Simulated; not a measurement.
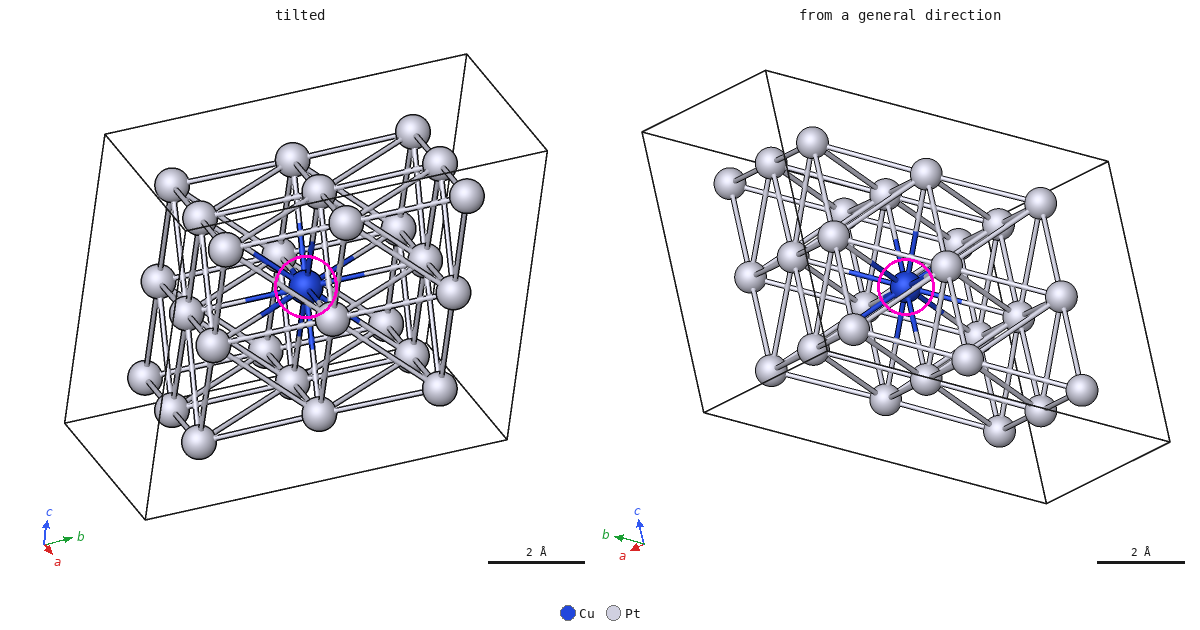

Drawn in the ball-and-stick manner and seen slightly off an axis and from a general direction. One supercell is outlined, and atoms on its boundary appear in each equivalent place. The host is Pt, in a cell of 27 sites, and the cell is neutral. A ring marks the defect's site.

**Name the defect and give its surroundings.**

Copper on a platinum site (a substitutional impurity). It is bonded to twelve Pt in a cuboctahedral arrangement at about 2.8 Å.

The atoms were relaxed in the host's cell with the program, DFT PBE, scalar-relativistic, plane waves, PAW.

Cost: the PBE relaxation behind this took 67 s of wall time on 4 threads of Intel Xeon Platinum 8259CL (Skylake/Cascade Lake). Shared machine; development build.
